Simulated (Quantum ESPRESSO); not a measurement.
Single-point calculation of ScPt (part 2 of 2)

Continued. System: ScPt (2 atoms in the cell). Method: Kohn-Sham DFT of a periodic cell, PBE, SSSP 1.3 efficiency PBE, no spin polarisation (Quantum ESPRESSO 7.5); cutoff 816.34 eV, 8×8×8 k-mesh, fermi-dirac of 0.05 eV. The structure derives from an entry of the Crystallography Open Database. The volume is scaled by 0.94.

## What the program printed, continued
```
   -34.8296 -34.8273 -34.8196 -31.3346  -9.9270  -9.9129  -9.8731  10.4584
    12.8764  12.9883  15.0843  15.1096  15.3837  19.6153  19.8596  20.8687
    20.9811  22.0381  25.4944  26.0584  27.6140

          k = 0.0000 0.1250 0.2500 (  1750 PWs)   bands (ev):

   -34.8484 -34.8264 -34.8181 -31.3214 -10.0271  -9.9117  -9.8678  11.2284
    13.1522  13.5124  14.9107  14.9219  15.4172  19.2185  19.6020  20.1820
    20.3883  21.8570  23.7592  27.5959  29.2969

          k = 0.0000 0.1250 0.3750 (  1748 PWs)   bands (ev):

   -34.8681 -34.8245 -34.8166 -31.3082 -10.1308  -9.9051  -9.8625  12.1350
    13.4787  14.0284  14.7780  15.0535  15.3948  18.4303  18.7266  19.9068
    20.0812  21.5218  22.7799  29.3260  31.4680

          k = 0.0000 0.1250-0.5000 (  1732 PWs)   bands (ev):

   -34.8762 -34.8237 -34.8159 -31.3028 -10.1732  -9.9022  -9.8603  12.5625
    13.6776  14.0097  14.7304  15.3728  15.7608  17.3526  18.4948  19.7209
    20.0168  21.3502  22.6934  30.2387  31.9457

          k = 0.0000 0.2500 0.2500 (  1759 PWs)   bands (ev):

   -34.8475 -34.8430 -34.8167 -31.3119 -10.0254  -9.9978  -9.8599  11.8001
    13.3459  14.0112  14.6654  14.7406  15.1968  19.2295  19.5753  19.8006
    20.4199  22.0438  24.1360  26.2029  30.2653

          k = 0.0000 0.2500 0.3750 (  1743 PWs)   bands (ev):

   -34.8641 -34.8421 -34.8152 -31.3023 -10.1098  -9.9962  -9.8521  12.3447
    13.3653  14.3750  14.4997  14.9049  15.4304  18.5250  19.4201  19.9055
    20.7127  21.8973  22.9962  27.0675  30.9944

          k = 0.0000 0.2500-0.5000 (  1724 PWs)   bands (ev):

   -34.8716 -34.8409 -34.8145 -31.2984 -10.1489  -9.9910  -9.8488  12.5772
    13.2839  14.4217  14.4600  14.7594  16.8460  17.2307  19.3629  19.9089
    20.9662  21.6867  22.6180  27.7823  30.0531

          k = 0.0000 0.3750 0.3750 (  1732 PWs)   bands (ev):

   -34.8609 -34.8587 -34.8137 -31.2964 -10.0942 -10.0807  -9.8416  12.4106
    12.9773  14.2704  14.4757  15.5001  15.9813  18.8359  19.4024  20.0389
    21.3812  22.1000  22.6952  26.0922  29.3986

          k = 0.0000 0.3750-0.5000 (  1732 PWs)   bands (ev):

   -34.8671 -34.8581 -34.8132 -31.2940 -10.1245 -10.0785  -9.8372  12.4360
    12.7962  14.2112  14.2851  15.7647  17.2174  18.0208  19.4922  20.1620
    21.8031  22.0059  22.3845  26.0875  28.6900

          k = 0.0000-0.5000-0.5000 (  1740 PWs)   bands (ev):

   -34.8652 -34.8652 -34.8126 -31.2922 -10.1144 -10.1144  -9.8324  12.3642
    12.6254  14.1134  14.1134  16.6262  17.5158  18.6547  18.6547  20.4270
    22.1343  22.1343  22.2075  25.5508  28.2007

          k = 0.1250 0.1250 0.1250 (  1752 PWs)   bands (ev):

   -34.8296 -34.8267 -34.8267 -31.3296  -9.9279  -9.9112  -9.9112  10.7393
    13.0769  13.0769  15.0007  15.0007  15.3479  19.7299  19.7299  20.3159
    21.4241  21.4241  26.4032  26.4032  26.4563

          k = 0.1250 0.1250 0.2500 (  1749 PWs)   bands (ev):

   -34.8473 -34.8262 -34.8251 -31.3176 -10.0217  -9.9099  -9.9069  11.4818
    13.3112  13.6056  14.8038  14.8060  15.2366  19.3922  19.6182  20.1544
    20.4540  21.5193  24.4233  27.5084  28.2197

          k = 0.1250 0.1250 0.3750 (  1751 PWs)   bands (ev):

   -34.8666 -34.8241 -34.8236 -31.3056 -10.1230  -9.9027  -9.8995  12.3408
    13.5880  13.9488  14.6048  15.0484  15.2441  18.5514  19.0086  19.7686
    20.4638  21.5194  23.1042  28.8193  30.1317

          k = 0.1250 0.1250-0.5000 (  1748 PWs)   bands (ev):

   -34.8745 -34.8233 -34.8229 -31.3007 -10.1645  -9.9009  -9.8952  12.7650
    13.7245  13.8273  14.5144  15.1204  16.1280  17.3255  18.8313  19.5322
    20.7054  21.4591  22.7556  29.5849  31.2841

          k = 0.1250 0.2500 0.2500 (  1753 PWs)   bands (ev):

   -34.8463 -34.8423 -34.8240 -31.3085 -10.0183  -9.9962  -9.9001  12.0919
    13.5441  14.0432  14.5753  14.6120  14.8942  19.4613  19.7748  19.9282
    20.5281  21.4395  25.0036  26.1261  28.7146

          k = 0.1250 0.2500 0.3750 (  1728 PWs)   bands (ev):

   -34.8628 -34.8413 -34.8223 -31.2993 -10.1043  -9.9932  -9.8915  12.6562
    13.5035  14.2856  14.3909  14.6777  15.3992  18.6853  19.5491  19.8327
    21.0996  21.5930  23.6511  26.9081  29.8865

          k = 0.1250 0.2500-0.5000 (  1736 PWs)   bands (ev):

   -34.8703 -34.8403 -34.8216 -31.2956 -10.1433  -9.9883  -9.8877  12.9093
    13.3436  14.2976  14.3245  14.6427  16.8948  17.2387  19.5419  19.6261
    21.6847  21.6989  22.8958  27.5319  29.9981

          k = 0.1250 0.3750 0.3750 (  1737 PWs)   bands (ev):

   -34.8599 -34.8580 -34.8208 -31.2930 -10.0902 -10.0794  -9.8817  12.7498
    13.1240  14.1892  14.3284  15.4839  15.8459  18.8071  19.1625  20.2652
    21.7733  21.8482  23.5495  25.8352  29.3427

          k = 0.1250 0.3750-0.5000 (  1730 PWs)   bands (ev):

   -34.8662 -34.8574 -34.8202 -31.2904 -10.1222 -10.0770  -9.8777  12.7884
    12.9323  14.1205  14.1971  15.7100  17.2149  17.7883  19.1385  20.3773
    21.9452  22.4915  22.9319  25.8022  28.6176

          k = 0.1250-0.5000-0.5000 (  1720 PWs)   bands (ev):

   -34.8644 -34.8644 -34.8195 -31.2883 -10.1134 -10.1134  -9.8735  12.7200
    12.7813  14.0456  14.0456  16.6356  17.5506  18.2413  18.2413  20.6212
    22.2201  22.7857  22.7857  25.2158  28.0875

          k = 0.2500 0.2500 0.2500 (  1749 PWs)   bands (ev):

   -34.8445 -34.8407 -34.8407 -31.3003 -10.0045  -9.9924  -9.9924  12.8002
    14.1092  14.1092  14.3475  14.3839  14.3839  19.6248  19.6248  20.7075
    20.7075  20.9596  25.9648  26.5445  26.5445

          k = 0.2500 0.2500 0.3750 (  1733 PWs)   bands (ev):

   -34.8599 -34.8401 -34.8390 -31.2921 -10.0913  -9.9886  -9.9827  13.3000
    13.8459  14.0904  14.2953  14.2988  15.3936  18.8057  19.3411  20.3758
    21.4056  21.9315  24.6170  26.2756  28.1235

          k = 0.2500 0.2500-0.5000 (  1728 PWs)   bands (ev):

   -34.8671 -34.8389 -34.8383 -31.2887 -10.1299  -9.9870  -9.9756  13.3736
    13.6808  14.0380  14.3077  14.3672  17.0649  17.2065  19.2015  20.2960
    21.7380  22.8673  23.5126  26.5017  29.1889

          k = 0.2500 0.3750 0.3750 (  1741 PWs)   bands (ev):

   -34.8575 -34.8562 -34.8378 -31.2848 -10.0805 -10.0765  -9.9776  13.3350
    13.8175  14.0056  14.0548  15.4340  15.5578  18.6863  18.7456  20.8789
    21.6477  22.9062  24.9782  25.0417  28.1451

          k = 0.2500 0.3750-0.5000 (  1738 PWs)   bands (ev):

   -34.8639 -34.8556 -34.8370 -31.2818 -10.1165 -10.0734  -9.9742  13.2405
    13.7576  13.9235  14.0499  15.5438  17.1709  17.3563  18.6746  20.9658
    21.9694  23.7960  24.0575  24.9451  28.5114

          k = 0.2500-0.5000-0.5000 (  1748 PWs)   bands (ev):

   -34.8626 -34.8626 -34.8364 -31.2789 -10.1109 -10.1109  -9.9715  13.1596
    13.7388  13.8921  13.8921  16.6585  17.5173  17.5173  17.6056  21.1728
    22.2509  24.1701  24.2250  24.2250  27.8426

          k = 0.3750 0.3750 0.3750 (  1745 PWs)   bands (ev):

   -34.8553 -34.8544 -34.8544 -31.2765 -10.0736 -10.0736 -10.0693  13.5007
    13.8378  13.8378  15.3669  15.3669  15.3722  18.3185  18.3185  21.6612
    21.6612  23.8173  24.1919  26.5945  26.5945

          k = 0.3750 0.3750-0.5000 (  1740 PWs)   bands (ev):

   -34.8617 -34.8540 -34.8537 -31.2731 -10.1108 -10.0723 -10.0667  13.4890
    13.7725  13.8120  15.3336  15.3348  17.0566  17.0993  18.1903  21.6783
    22.0742  23.3287  25.2683  25.3986  28.0160

          k = 0.3750-0.5000-0.5000 (  1748 PWs)   bands (ev):

   -34.8608 -34.8608 -34.8531 -31.2695 -10.1085 -10.1085 -10.0680  13.5402
    13.7523  13.7523  15.2367  16.6816  16.9662  16.9662  17.4850  21.9039
    22.2819  22.6196  25.9627  25.9627  27.7170

          k =-0.5000-0.5000-0.5000 (  1736 PWs)   bands (ev):

   -34.8600 -34.8600 -34.8600 -31.2656 -10.1075 -10.1075 -10.1075  13.6982
    13.6982  13.6982  16.6912  16.6912  16.7658  16.7658  16.7658  21.7556
    22.2948  22.2948  27.8490  27.8492  27.8492

     the Fermi energy is    18.4726 ev

!    total energy              =    -302.72941791 Ry
     estimated scf accuracy    <          9.7E-11 Ry
     smearing contrib. (-TS)   =      -0.00097896 Ry
     internal energy E=F+TS    =    -302.72843895 Ry

     The total energy is F=E-TS. E is the sum of the following terms:
     one-electron contribution =     -54.50918054 Ry
     hartree contribution      =      44.12292798 Ry
     xc contribution           =     -69.00089704 Ry
     ewald contribution        =    -223.34128936 Ry

     convergence has been achieved in  14 iterations

     negative rho (up, down):  1.704E-01 0.000E+00

     Forces acting on atoms (cartesian axes, Ry/au):

     atom    1 type  1   force =     0.00000000    0.00000000    0.00000000
     atom    2 type  2   force =     0.00000000    0.00000000    0.00000000

     Total force =     0.000000     Total SCF correction =     0.000000

     Computing stress (Cartesian axis) and pressure

     negative rho (up, down):  1.704E-01 0.000E+00
          total   stress  (Ry/bohr**3)                   (kbar)     P=      150.46
   0.00102279   0.00000000   0.00000000          150.46        0.00        0.00
   0.00000000   0.00102279   0.00000000            0.00      150.46        0.00
   0.00000000   0.00000000   0.00102279            0.00        0.00      150.46

=------------------------------------------------------------------------------=
   JOB DONE.
=------------------------------------------------------------------------------=
```

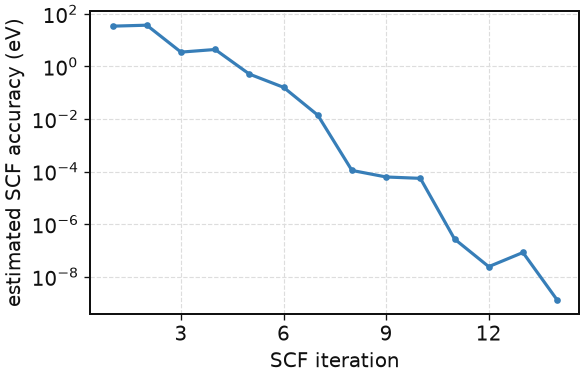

**Figure 1.** Convergence of the self-consistent field: estimated SCF accuracy against the iteration. The field takes 14 iterations in all.

This output came from the following input.

## Input file
```
&CONTROL
  calculation = 'scf'
  prefix = 'pwscf'
  outdir = './tmp'
  pseudo_dir = './pseudo'
  tprnfor = .true.
  tstress = .true.
  disk_io = 'nowf'
/
&SYSTEM
  ibrav = 0
  nat = 2
  ntyp = 2
  ecutwfc = 60
  ecutrho = 440
  nbnd = 21
  occupations = 'smearing'
  smearing = 'fd'
  degauss = 0.00367493
/
&ELECTRONS
  conv_thr = 4d-10
  electron_maxstep = 120
  mixing_beta = 0.5
/
ATOMIC_SPECIES
Pt   195.0840 pt_pbe_v1.4.uspp.F.UPF
Sc    44.9559 Sc_ONCV_PBE-1.0.oncvpsp.upf
CELL_PARAMETERS angstrom
   3.2032465755    0.0000000000    0.0000000000
   0.0000000000    3.2032465755    0.0000000000
   0.0000000000    0.0000000000    3.2032465755
ATOMIC_POSITIONS crystal
Pt     0.0000000000    0.0000000000    0.0000000000
Sc     0.5000000000    0.5000000000    0.5000000000
K_POINTS automatic
8 8 8 0 0 0
```

Launched with:
```bash
OMP_NUM_THREADS=1 pw.x -in pw.in > pw.out
```

## Key numbers

| quantity | value |
| --- | --- |
| outcome | converged |
| space group (tolerance 0.01 Å) | Pm-3m (221) |
| electrons treated | 27 |
| free energy | −4118.8436 eV |
| Fermi energy | 18.473 eV |
| gap on the k-point mesh | none (metallic) |
| pressure | 15.05 GPa |
| largest force (length of the vector) | under 0.001 eV/Å |
| hardware | 1 thread of Arm Neoverse V1, 24 GiB of memory available, shared host |
| wall time | 26 s |
| peak memory | 0.17 GiB |

## Notes

Notes on the run: negative rho. Spin–orbit coupling is left out, which matters for Pt. The cell is under a pressure of 15.0 GPa at this level, so it is not at its volume of zero pressure.
